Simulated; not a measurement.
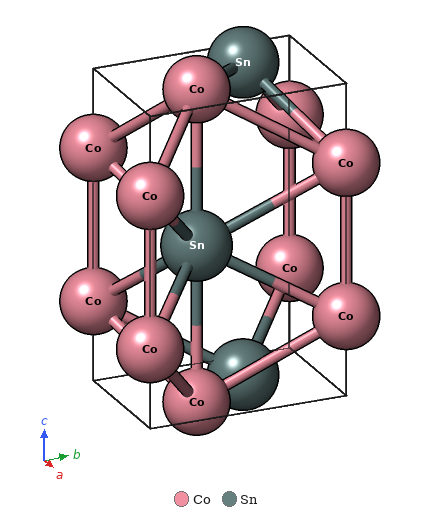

Ball-and-stick drawing of the structure, looking slightly off an axis. The conventional unit cell is outlined; an atom on or near a face, edge or corner is repeated at each equivalent position. Cell: a = 4.23 Å, b = 4.23 Å, c = 5.07 Å, α = 90.00°, β = 90.00°, γ = 120.00°.

Its origin is a structure listed in the Materials Project. Earlier steps of the study may have refined or changed the cell and positions. The program was used for an electronic-structure calculation on it.

Question: What is this?

Answer: It has the composition Co3Sn2. Space group P-6m2 (No. 187), lattice primitive hexagonal. Cell content 3 Co, 2 Sn; Z = 1. The numbers of neighbours within bonding distance are Co 11 and Sn 8 to 9 (mean 8.5).

Method used: DFT PBEsol, scalar-relativistic, plane waves, PAW. It ran with E_cut = 420 eV, k-grid 12×12×8, Gaussian smearing of 0.1 eV, collinear spins.

Question: Which atoms carry magnetic moments in this run, and how do they order?

Answer: The state reached is ferromagnetic. Sizes: Co 0.5 to 1.2 μB; net moment 2.6 μB in the run's cell of 5 atoms.

Question: What is the band gap, if any?

Answer: No gap: in this calculation bands cross the Fermi level.

Question: List the Bader charges.

Answer: Co -0.38 to -0.16 e; Sn +0.35 e.

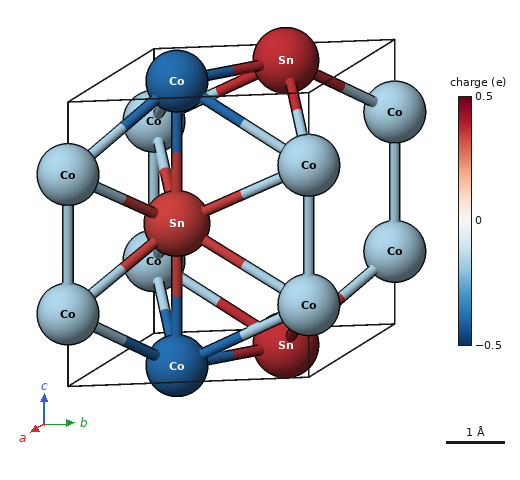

The atoms coloured by those charges. The run's cell of 5 atoms is drawn.

Question: Is the structure relaxed at this level of theory?

Answer: No. The largest force is 0.05 eV/Å, on Co. The pressure is -6.4 GPa, so the cell would contract.

The PBEsol single point behind this (5 atoms in its input) took 7.7 min of wall time on one thread of Arm Neoverse V2, with a peak memory of 1.1 GiB. The command was `dft run input.yaml --threads 1 --pin off --max-ram 2560MiB --backend cpu --events-out ev --progress --plain --runs-dir out`. The host was shared, so the time is rough. The program was a development build.
